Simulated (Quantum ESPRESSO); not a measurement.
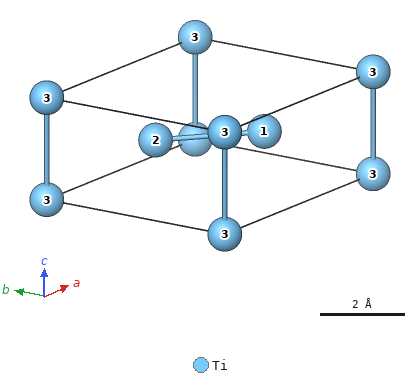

Figure 1. The structure (ball-and-stick view of the cell of the calculation, seen at an oblique angle; atoms are numbered from 1 in the order of the input). An atom can appear more than once, as a periodic image.

Run report: Ti, single-point calculation

System: Ti (3 atoms in the cell).
Method: Kohn-Sham DFT of a periodic cell, PBE, SG15 PBE 1.2, no spin polarisation (Quantum ESPRESSO 7.5).

The structure derives from a Materials Project entry.

## Log
```
This program is part of the open-source Quantum ESPRESSO suite
     for quantum simulation of materials; please cite
         "P. Giannozzi et al., J. Phys.:Condens. Matter 21 395502 (2009);
         "P. Giannozzi et al., J. Phys.:Condens. Matter 29 465901 (2017);
         "P. Giannozzi et al., J. Chem. Phys. 152 154105 (2020);
          URL
     in publications or presentations arising from this work. More details at

     Message from routine setup:
     using ibrav=0 with symmetry is DISCOURAGED, use correct ibrav instead

     K-points division:     npool     =       2
     Subspace diagonalization in iterative solution of the eigenvalue problem:
     a serial algorithm will be used

     G-vector sticks info
     --------------------
     sticks:   dense  smooth     PW     G-vecs:    dense   smooth      PW
     Sum        1417    1417    433                27209    27209    4431

     Using Slab Decomposition

     bravais-lattice index     =            0
     lattice parameter (alat)  =       8.6311  a.u.
     unit-cell volume          =     344.5643 (a.u.)^3
     number of atoms/cell      =            3
     number of atomic types    =            1
     number of electrons       =        36.00
     number of Kohn-Sham states=           26
     kinetic-energy cutoff     =      70.0000  Ry
     charge density cutoff     =     280.0000  Ry
     scf convergence threshold =      6.0E-10
     mixing beta               =       0.5000
     number of iterations used =            8  plain     mixing
     Exchange-correlation= PBE
                           (   1   4   3   4   0   0   0)

     celldm(1)=   8.631088  celldm(2)=   0.000000  celldm(3)=   0.000000
     celldm(4)=   0.000000  celldm(5)=   0.000000  celldm(6)=   0.000000

     crystal axes: (cart. coord. in units of alat)
               a(1) = (   1.000000   0.000000   0.000000 )
               a(2) = (  -0.500000   0.866025   0.000000 )
               a(3) = (   0.000000   0.000000   0.618790 )

     reciprocal axes: (cart. coord. in units 2 pi/alat)
               b(1) = (  1.000000  0.577350 -0.000000 )
               b(2) = (  0.000000  1.154701  0.000000 )
               b(3) = (  0.000000 -0.000000  1.616058 )

     PseudoPot. # 1 for Ti read from file:
     Ti_ONCV_PBE-1.2.upf
     Pseudo is Norm-conserving, Zval = 12.0
     Generated using ONCVPSP code by D. R. Hamann
     Using radial grid of  602 points,  6 beta functions with:
                l(1) =   0
                l(2) =   0
                l(3) =   1
                l(4) =   1
                l(5) =   2
                l(6) =   2

     atomic species   valence    mass     pseudopotential
     Ti               12.00    47.86700     Ti( 1.00)

     24 Sym. Ops., with inversion, found

   Cartesian axes

     site n.     atom                  positions (alat units)
         1        Ti     tau(   1) = (   0.5000000   0.2886751   0.3093948  )
         2        Ti     tau(   2) = (  -0.0000000   0.5773503   0.3093948  )
         3        Ti     tau(   3) = (   0.0000000   0.0000000   0.0000000  )

     number of k points=     9  Fermi-Dirac smearing, width (Ry)=  0.0037
                       cart. coord. in units 2pi/alat
        k(    1) = (   0.0000000   0.0000000   0.0000000), wk =   0.0555556
        k(    2) = (   0.0000000   0.0000000   0.4040145), wk =   0.1111111
        k(    3) = (   0.0000000   0.0000000  -0.8080290), wk =   0.0555556
        k(    4) = (   0.0000000   0.3849002   0.0000000), wk =   0.3333333
        k(    5) = (   0.0000000   0.3849002   0.4040145), wk =   0.6666667
        k(    6) = (   0.0000000   0.3849002  -0.8080290), wk =   0.3333333
        k(    7) = (   0.3333333   0.5773503   0.0000000), wk =   0.1111111
        k(    8) = (   0.3333333   0.5773503   0.4040145), wk =   0.2222222
        k(    9) = (   0.3333333   0.5773503  -0.8080290), wk =   0.1111111

     Dense  grid:    27209 G-vectors     FFT dimensions: (  45,  45,  30)

     Initial potential from superposition of free atoms

     starting charge      35.6708, renormalised to      36.0000
     Starting wfcs are random

     Self-consistent Calculation

     iteration #  1     ecut=    70.00 Ry     beta= 0.50
     Davidson diagonalization with overlap
     ethr =  1.00E-02,  avg # of iterations =  9.2

     Threshold (ethr) on eigenvalues was too large:
     Diagonalizing with lowered threshold

     Davidson diagonalization with overlap
     ethr =  7.82E-04,  avg # of iterations =  4.0

     total energy              =    -346.09693148 Ry
     estimated scf accuracy    <       0.26124354 Ry

     iteration #  2     ecut=    70.00 Ry     beta= 0.50
     Davidson diagonalization with overlap
     ethr =  7.26E-04,  avg # of iterations =  3.2

     total energy              =    -346.09279750 Ry
     estimated scf accuracy    <       0.19489224 Ry

     iteration #  3     ecut=    70.00 Ry     beta= 0.50
     Davidson diagonalization with overlap
     ethr =  5.41E-04,  avg # of iterations =  4.4

     total energy              =    -346.11695378 Ry
     estimated scf accuracy    <       0.88948450 Ry

     iteration #  4     ecut=    70.00 Ry     beta= 0.50
     Davidson diagonalization with overlap
     ethr =  5.41E-04,  avg # of iterations =  2.3

     total energy              =    -346.16429696 Ry
     estimated scf accuracy    <       0.01958741 Ry

     iteration #  5     ecut=    70.00 Ry     beta= 0.50
     Davidson diagonalization with overlap
     ethr =  5.44E-05,  avg # of iterations =  6.4

     total energy              =    -346.16840092 Ry
     estimated scf accuracy    <       0.00899707 Ry

     iteration #  6     ecut=    70.00 Ry     beta= 0.50
     Davidson diagonalization with overlap
     ethr =  2.50E-05,  avg # of iterations =  1.1

     total energy              =    -346.16910251 Ry
     estimated scf accuracy    <       0.00007500 Ry

     iteration #  7     ecut=    70.00 Ry     beta= 0.50
     Davidson diagonalization with overlap
     c_bands:  1 eigenvalues not converged
     ethr =  2.08E-07,  avg # of iterations =  9.6

     total energy              =    -346.16913754 Ry
     estimated scf accuracy    <       0.00057177 Ry

     iteration #  8     ecut=    70.00 Ry     beta= 0.50
     Davidson diagonalization with overlap
     ethr =  2.08E-07,  avg # of iterations =  3.8

     total energy              =    -346.16914935 Ry
     estimated scf accuracy    <       0.00005821 Ry

     iteration #  9     ecut=    70.00 Ry     beta= 0.50
     Davidson diagonalization with overlap
     ethr =  1.62E-07,  avg # of iterations =  1.8

     total energy              =    -346.16915163 Ry
     estimated scf accuracy    <       0.00000441 Ry

     iteration # 10     ecut=    70.00 Ry     beta= 0.50
     Davidson diagonalization with overlap
     ethr =  1.22E-08,  avg # of iterations =  4.3

     total energy              =    -346.16915316 Ry
     estimated scf accuracy    <       0.00000189 Ry

     iteration # 11     ecut=    70.00 Ry     beta= 0.50
     Davidson diagonalization with overlap
     ethr =  5.25E-09,  avg # of iterations =  1.0

     total energy              =    -346.16915305 Ry
     estimated scf accuracy    <       0.00000124 Ry

     iteration # 12     ecut=    70.00 Ry     beta= 0.50
     Davidson diagonalization with overlap
     ethr =  3.45E-09,  avg # of iterations =  1.0

     total energy              =    -346.16915308 Ry
     estimated scf accuracy    <       0.00000017 Ry

     iteration # 13     ecut=    70.00 Ry     beta= 0.50
     Davidson diagonalization with overlap
     ethr =  4.74E-10,  avg # of iterations =  2.0

     total energy              =    -346.16915308 Ry
     estimated scf accuracy    <       0.00000002 Ry

     iteration # 14     ecut=    70.00 Ry     beta= 0.50
     Davidson diagonalization with overlap
     ethr =  6.19E-11,  avg # of iterations =  4.1

     End of self-consistent calculation

          k = 0.0000 0.0000 0.0000 (  3483 PWs)   bands (ev):

   -43.0467 -42.8422 -42.6795 -19.3622 -19.3622 -19.3273 -19.3273 -19.0127
   -18.8289 -18.7536 -18.7165 -18.7165   7.6519  11.8031  13.0641  13.0641
    13.1351  13.1351  13.7328  14.4667  15.0810  15.0810  15.6192  15.6192
    15.6823  15.6823

          k = 0.0000 0.0000 0.4040 (  3422 PWs)   bands (ev):

   -43.0095 -42.8227 -42.6526 -19.3085 -19.3085 -19.2959 -19.2959 -19.2222
   -19.0894 -18.9684 -18.7241 -18.7241   8.9778  12.3154  12.3154  12.5937
    12.6105  12.6105  14.9419  14.9419  15.2945  15.2945  15.4653  15.6458
    16.3288  16.3288

          k = 0.0000 0.0000-0.8080 (  3434 PWs)   bands (ev):

   -42.9710 -42.8043 -42.6256 -19.4124 -19.3561 -19.2643 -19.2643 -19.2507
   -19.2507 -19.1778 -18.7355 -18.7355  11.5431  11.6654  11.6654  12.0139
    12.1388  12.1388  14.8207  14.8207  15.0177  15.0177  16.7852  16.7852
    17.3093  17.3093

          k = 0.0000 0.3849 0.0000 (  3406 PWs)   bands (ev):

   -43.0322 -42.8189 -42.7184 -19.5359 -19.4032 -19.1442 -19.1403 -18.9812
   -18.8689 -18.8358 -18.7789 -18.7224   8.8685  11.2767  11.5420  12.8733
    13.0686  13.8718  14.1991  14.4040  14.4843  14.9187  15.3459  15.8979
    16.4602  16.6452

          k = 0.0000 0.3849 0.4040 (  3416 PWs)   bands (ev):

   -43.0017 -42.7929 -42.6912 -19.4493 -19.3835 -19.2475 -19.1674 -19.1331
   -19.0220 -18.9954 -18.8306 -18.7094   9.9694  11.8428  12.0962  12.7095
    12.9671  13.0737  14.2571  14.4347  14.7589  14.8490  15.5680  15.9180
    16.4726  16.7084

          k = 0.0000 0.3849-0.8080 (  3398 PWs)   bands (ev):

   -42.9708 -42.7669 -42.6637 -19.4739 -19.4369 -19.3018 -19.2516 -19.2239
   -19.1333 -19.1240 -18.8054 -18.6959  11.4019  11.4888  11.9361  12.4748
    12.6054  13.0897  14.3331  14.7141  14.8478  14.9120  16.2408  16.8768
    16.8871  16.9565

          k = 0.3333 0.5774 0.0000 (  3384 PWs)   bands (ev):

   -43.0263 -42.7719 -42.7719 -19.4039 -19.3941 -19.3941 -18.9649 -18.9628
   -18.9628 -18.8157 -18.8157 -18.6981  10.3271  10.6154  10.6154  13.4706
    13.4706  13.6612  13.8886  14.1537  14.1537  15.3323  15.3323  15.3749
    16.6448  16.6448

          k = 0.3333 0.5774 0.4040 (  3393 PWs)   bands (ev):

   -42.9986 -42.7438 -42.7438 -19.4403 -19.3555 -19.3555 -19.1206 -19.0307
   -19.0307 -18.9634 -18.9634 -18.6786  11.1048  11.5042  11.5042  12.6262
    13.6087  13.6087  13.7370  13.7370  14.7117  14.9067  14.9067  16.4994
    16.6286  16.7316

          k = 0.3333 0.5774-0.8080 (  3420 PWs)   bands (ev):

   -42.9708 -42.7155 -42.7155 -19.5626 -19.3910 -19.3910 -19.1841 -19.1275
   -19.1275 -19.0020 -19.0020 -18.6590  11.1032  12.3437  12.3437  12.6336
    12.6336  12.7924  14.4247  14.4247  14.5952  14.5952  15.8992  16.5478
    17.1001  17.6585

     the Fermi energy is    13.7654 ev

!    total energy              =    -346.16915309 Ry
     estimated scf accuracy    <          3.8E-10 Ry
     smearing contrib. (-TS)   =      -0.00217462 Ry
     internal energy E=F+TS    =    -346.16697847 Ry

     The total energy is F=E-TS. E is the sum of the following terms:
     one-electron contribution =    -116.36286549 Ry
     hartree contribution      =      69.41632786 Ry
     xc contribution           =     -42.99593137 Ry
     ewald contribution        =    -256.22450947 Ry

     convergence has been achieved in  14 iterations

     Forces acting on atoms (cartesian axes, Ry/au):

     atom    1 type  1   force =     0.00000000    0.00000000    0.00000000
     atom    2 type  1   force =    -0.00000000   -0.00000000   -0.00000000
     atom    3 type  1   force =     0.00000000    0.00000000   -0.00000000

     Total force =     0.000000     Total SCF correction =     0.000000

     Computing stress (Cartesian axis) and pressure

          total   stress  (Ry/bohr**3)                   (kbar)     P=        2.74
  -0.00003417  -0.00000000   0.00000000           -5.03       -0.00        0.00
   0.00000000  -0.00003417   0.00000000            0.00       -5.03        0.00
  -0.00000000   0.00000000   0.00012421           -0.00        0.00       18.27

=------------------------------------------------------------------------------=
   JOB DONE.
=------------------------------------------------------------------------------=
```

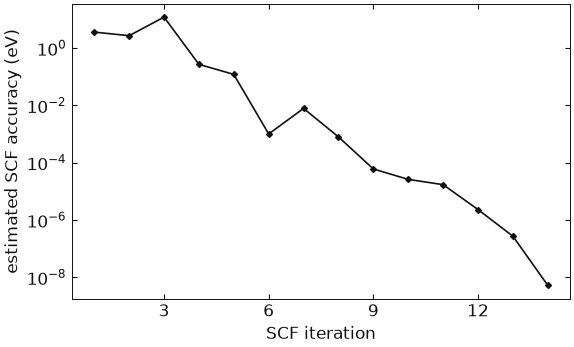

Figure 2. Convergence of the self-consistent field: estimated SCF accuracy against the iteration. The field takes 14 iterations in all.

The run was set up as follows.

## Input file
```
&CONTROL
  calculation = 'scf'
  prefix = 'pwscf'
  outdir = './tmp'
  pseudo_dir = './pseudo'
  tprnfor = .true.
  tstress = .true.
  disk_io = 'nowf'
/
&SYSTEM
  ibrav = 0
  nat = 3
  ntyp = 1
  ecutwfc = 70
  nbnd = 26
  occupations = 'smearing'
  smearing = 'fd'
  degauss = 0.00367493
/
&ELECTRONS
  conv_thr = 6d-10
  electron_maxstep = 120
  mixing_beta = 0.5
/
ATOMIC_SPECIES
Ti    47.8670 Ti_ONCV_PBE-1.2.upf
CELL_PARAMETERS angstrom
   4.5673748306    0.0000000000    0.0000000000
  -2.2836874153    3.9554626319    0.0000000000
   0.0000000000    0.0000000000    2.8262442700
ATOMIC_POSITIONS crystal
Ti     0.6666666667    0.3333333333    0.5000000000
Ti     0.3333333333    0.6666666667    0.5000000000
Ti     0.0000000000    0.0000000000    0.0000000000
K_POINTS automatic
3 3 4 0 0 0
```

Command:
```bash
OMP_NUM_THREADS=1 mpirun -n 2 pw.x -nk 2 -in pw.in > pw.out
```

## Results in brief

- outcome: converged
- space group (tolerance 0.01 Å): P6/mmm (191)
- electrons treated: 36
- free energy: −4709.8713 eV
- Fermi energy: 13.765 eV
- gap on the k-point mesh: none (metallic)
- pressure: 0.27 GPa
- largest force (length of the vector): under 0.001 eV/Å
- hardware: 2 threads of Intel Xeon @ 2.90GHz (Ice Lake), 12 GiB of memory available, shared host
- wall time: 13 s (CPU time 25 s)
- peak memory: 0.14 GiB

## Notes

Points of doubt noted for this run: coarse mesh. The k-point mesh may be coarse for a cell of this size, so the results may not be converged.
